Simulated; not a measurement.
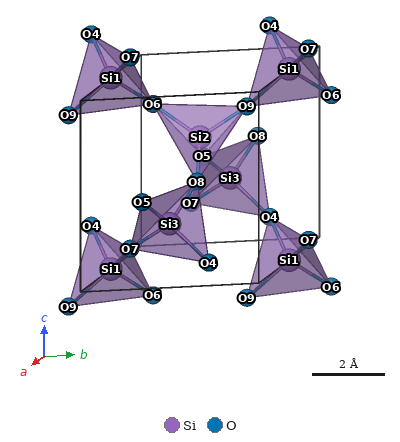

Figure 1. The structure as given in the input (polyhedral view of the cell of the calculation, seen slightly off an axis; polyhedra are completed across the faces of the cell; atoms are numbered from 1 in the order of the input). An atom can appear more than once, as a periodic image.

## SiO2: a changed input and its effect

System: SiO2 (P6₄22, 9 atoms in the cell).
Method of run 1: Kohn-Sham DFT of a periodic cell, PBE, built-in PAW, no spin polarisation.

The structure derives from a Materials Project entry. Text and figures count atoms from 1; the logs count them from 0 in places.

Input, run 1:
```yaml
crystal:
  lattice:
    - [5.0605222284, 0.0, 0.0]
    - [-2.5302611142, 4.3825408062, 0.0]
    - [0.0, 0.0, 5.54135331]
  atoms:
    - { symbol: Si, position: [0.5, 0.0, 0.0] }
    - { symbol: Si, position: [0.5, 0.5, 0.6666666667] }
    - { symbol: Si, position: [0.0, 0.5, 0.3333333333] }
    - { symbol: O, position: [0.20860537, 0.79139463, 0.1666666667] }
    - { symbol: O, position: [0.20860537, 0.41721074, 0.5] }
    - { symbol: O, position: [0.41721074, 0.20860537, 0.8333333333] }
    - { symbol: O, position: [0.79139463, 0.20860537, 0.1666666667] }
    - { symbol: O, position: [0.79139463, 0.58278926, 0.5] }
    - { symbol: O, position: [0.58278926, 0.79139463, 0.8333333333] }
hamiltonian:
  xc: pbe
  pseudopotentials: { kind: paw }
kpoints:
  mp_grid: { grid: [4, 4, 3] }
scf:
  occupations: { method: fermi_dirac, width: 0.05 }
output:
  forces: true
  stress: true
  eigenvalues: true
  write_density: true
  write_potential: true
  elf: true
  volumetric_format: npy
```

Launched with:
```bash
dft run input.yaml --threads 4 --pin off --max-ram 11264MiB --backend cpu --events-out ev --progress --plain --runs-dir out
```

Hardware: 4 threads of Arm Neoverse V1, 24 GiB of memory available, shared host.

Output, shortened to warnings, some set-up lines, iterations and results (run 1):
```
Basis set: ecut = 420 eV, 2449 PW (Γ), exchange–correlation on 72×72×80 points (8 copies of the dense FFT grid, shifted against one another)
Symmetry: 12 space group operations
k-points: 8 of 48
Initial density: superposition of atomic densities (neutral atoms: chi_scale 0, normalization atom), corrected by the library's trained network
[...]
SCF iter   1: F=—  HF=-5322.137567 eV  |F-HF|=—  |Δ(HF+E_count)|=         —  Δρ=1.62e-3  dr2=2.05e-3  ethr=1.77e-3  ⟨swp⟩=6.4  Hψ=1404  notcnv=0  defer=7
SCF iter   2: F=—  HF=-5322.139549 eV  |F-HF|=—  |Δ(HF+E_count)|=   1.98e-3  Δρ=5.89e-4  dr2=1.76e-4  ethr=4.27e-6  ⟨swp⟩=2.6  Hψ=561  notcnv=0  defer=13
SCF iter   3: F=—  HF=-5322.139939 eV  |F-HF|=—  |Δ(HF+E_count)|=   3.90e-4  Δρ=2.38e-4  dr2=4.02e-5  ethr=3.67e-7  ⟨swp⟩=2.6  Hψ=445  notcnv=0  defer=13
SCF iter   4: F=—  HF=-5322.139979 eV  |F-HF|=—  |Δ(HF+E_count)|=   4.00e-5  Δρ=4.06e-5  dr2=1.78e-6  ethr=8.37e-8  ⟨swp⟩=2.0  Hψ=399  notcnv=0  defer=13
SCF iter   5: F=—  HF=-5322.139981 eV  |F-HF|=—  |Δ(HF+E_count)|=   1.85e-6  Δρ=8.15e-6  dr2=1.34e-7  ethr=3.71e-9  ⟨swp⟩=3.0  Hψ=507  notcnv=0  defer=13
SCF iter   6: F=-5322.139981 eV  HF=-5322.139981 eV  |F-HF|=7.33e-9  |Δ(HF+E_count)|=   1.73e-7  Δρ=1.78e-6  dr2=6.00e-9  ethr=2.08e-10  ⟨swp⟩=15.8  Hψ=1915  notcnv=0
SCF 1 converged in 6 iterations: F = -5322.139981 eV  dr2 = 6.00e-9
SCF converged after 6 iterations
Free energy (F): -5322.139981 eV
Harris-Foulkes:  -5322.139981 eV  (|F-HF|=7.33e-9)
Internal energy: -5322.139981 eV  (E = F + TS)
E sigma→0 (E₀):  -5322.139981 eV
Fermi energy:    4.772221 eV
--- Per-component energies (eV) ---
  E_band       = -243.132880
  E_kinetic    = 1210.038465
  E_local      = -3181.885670  (includes V_loc(G=0)·N_el)
  E_nonlocal   = 361.100723
  E_hartree    = 1154.882967
  E_xc         = -612.918193
  E_vxc        = -711.431466  (∫ρ·V_xc dr)
  E_paw        = -2494.606986  (= ΣΔE_a)
  E_vpaw       = -230.736536  (= ΣTr[D̂ρ^β])
  E_aug_tail   = 0.015703  (compensation charges beyond the density's cutoff)
  E_ewald      = -1758.766989
  E_smearing   = -0.000000  (= −TS)
  E_closure    = -0.000000  (closes the sum)
  Σ components = -5322.139981   (vs F -5322.139981, Δ=0.00e0)
--- Forces (eV/Å), atoms counted from 1 ---
  atom   1  Si     0.00000000    -0.00000000     0.00000000
  atom   2  Si     0.00000000     0.00000000    -0.00000000
  atom   3  Si     0.00000000     0.00000000     0.00000000
  atom   4  O     -0.21449740     0.12384013     0.00000000
  atom   5  O     -0.00000000    -0.24768026     0.00000000
  atom   6  O     -0.21449740    -0.12384013     0.00000000
  atom   7  O      0.21449740    -0.12384013    -0.00000000
  atom   8  O      0.00000000     0.24768026     0.00000000
  atom   9  O      0.21449740     0.12384013     0.00000000
  max |Σ_I F_I| component: 8.33e-17 eV/Å
--- Stress (GPa, compression-positive) ---
        5.011318       0.000000       0.000000
        0.000000       5.011318      -0.000000
        0.000000       0.000000       4.920274
  P = ⅓ Tr σ = 4.9810 GPa (49.810 kbar)
```

For run 2 the input was changed thus:
```diff
-  mp_grid: { grid: [4, 4, 3] }
+  mp_grid: { grid: [6, 6, 5] }
+basis:
+  ecutwfc: "300 eV"
```

What does this change do to the results?

The free energy of run 2 is 306.2 meV per atom higher, the joint effect of these numerical settings. The gap on the mesh goes from 5.72 to 5.65 eV. The number of SCF iterations is the same. The irreducible k-points go from 8 to 21. The plane waves at Γ go from 2449 to 1461.

Output, shortened to warnings, some set-up lines, iterations and results (run 2):
```
Warning: basis.ecutwfc = 300 eV is below the records' recommended 420 eV, and the density's cutoff is lower with it unless basis.ecutrho_ratio is high enough to keep the records' density cutoff: compare with a run at a higher cutoff
Basis set: ecut = 300 eV, 1461 PW (Γ), exchange–correlation on 60×60×64 points (8 copies of the dense FFT grid, shifted against one another)
Symmetry: 12 space group operations
k-points: 21 of 180 (time reversal used)
Initial density: superposition of atomic densities (neutral atoms: chi_scale 0, normalization atom), corrected by the library's trained network
[...]
SCF iter   1: F=—  HF=-5319.383419 eV  |F-HF|=—  |Δ(HF+E_count)|=         —  Δρ=1.87e-2  dr2=1.12e-1  ethr=1.77e-3  ⟨swp⟩=6.6  Hψ=3768  notcnv=0  defer=14
SCF iter   2: F=—  HF=-5319.373993 eV  |F-HF|=—  |Δ(HF+E_count)|=   9.43e-3  Δρ=6.95e-3  dr2=1.24e-2  ethr=2.34e-4  ⟨swp⟩=2.3  Hψ=1385  notcnv=0  defer=44
SCF iter   3: F=—  HF=-5319.381563 eV  |F-HF|=—  |Δ(HF+E_count)|=   7.57e-3  Δρ=3.40e-3  dr2=2.53e-3  ethr=2.59e-5  ⟨swp⟩=1.3  Hψ=657  notcnv=0  defer=44
SCF iter   4: F=—  HF=-5319.384293 eV  |F-HF|=—  |Δ(HF+E_count)|=   2.73e-3  Δρ=9.22e-5  dr2=5.20e-6  ethr=5.27e-6  ⟨swp⟩=2.9  Hψ=1218  notcnv=0  defer=44
SCF iter   5: F=—  HF=-5319.384324 eV  |F-HF|=—  |Δ(HF+E_count)|=   3.07e-5  Δρ=1.44e-5  dr2=2.18e-7  ethr=1.08e-8  ⟨swp⟩=2.0  Hψ=991  notcnv=0  defer=44
SCF iter   6: F=-5319.384324 eV  HF=-5319.384324 eV  |F-HF|=1.34e-8  |Δ(HF+E_count)|=   2.25e-7  Δρ=3.18e-6  dr2=1.22e-8  ethr=2.08e-10  ⟨swp⟩=15.8  Hψ=5203  notcnv=0
SCF 1 converged in 6 iterations: F = -5319.384324 eV  dr2 = 1.22e-8
SCF converged after 6 iterations
Free energy (F): -5319.384324 eV
Harris-Foulkes:  -5319.384324 eV  (|F-HF|=1.34e-8)
Internal energy: -5319.384324 eV  (E = F + TS)
E sigma→0 (E₀):  -5319.384324 eV
Fermi energy:    4.768624 eV
--- Per-component energies (eV) ---
  E_band       = -244.343687
  E_kinetic    = 1228.221372
  E_local      = -3178.224274  (includes V_loc(G=0)·N_el)
  E_nonlocal   = 344.386270
  E_hartree    = 1152.326033
  E_xc         = -618.134133
  E_vxc        = -718.151881  (∫ρ·V_xc dr)
  E_paw        = -2489.249086  (= ΣΔE_a)
  E_vpaw       = -225.284690  (= ΣTr[D̂ρ^β])
  E_aug_tail   = 0.056482  (compensation charges beyond the density's cutoff)
  E_ewald      = -1758.766989
  E_smearing   = -0.000000  (= −TS)
  E_closure    = 0.000000  (closes the sum)
  Σ components = -5319.384324   (vs F -5319.384324, Δ=0.00e0)
--- Forces (eV/Å), atoms counted from 1 ---
  atom   1  Si     0.00000000    -0.00000000     0.00000000
  atom   2  Si     0.00000000    -0.00000000    -0.00000000
  atom   3  Si     0.00000000     0.00000000    -0.00000000
  atom   4  O     -0.20727369     0.11966952     0.00000000
  atom   5  O     -0.00000000    -0.23933904    -0.00000000
  atom   6  O     -0.20727369    -0.11966952     0.00000000
  atom   7  O      0.20727369    -0.11966952     0.00000000
  atom   8  O      0.00000000     0.23933904    -0.00000000
  atom   9  O      0.20727369     0.11966952    -0.00000000
  max |Σ_I F_I| component: 5.55e-17 eV/Å
--- Stress (GPa, compression-positive) ---
        4.948265       0.000000      -0.000000
        0.000000       4.948265       0.000000
        0.000000       0.000000       4.808732
  P = ⅓ Tr σ = 4.9018 GPa (49.018 kbar)
```

The two runs side by side:

| quantity | run 1 | run 2 |
| --- | --- | --- |
| outcome | converged | converged |
| free energy per atom (eV) | −591.3489 | −591.0427 |
| gap on the mesh (eV) | 5.72 | 5.65 |
| pressure (GPa) | 4.98 | 4.90 |
| largest force (eV/Å) | 0.248 | 0.239 |
| SCF iterations | 6 | 6 |
| irreducible k-points | 8 | 21 |
| plane waves at Γ | 2449 | 1461 |
| wall time (shared host) | 1.4 s | 2 s |

For run 2: Warnings: the cutoff is below the recommended one.
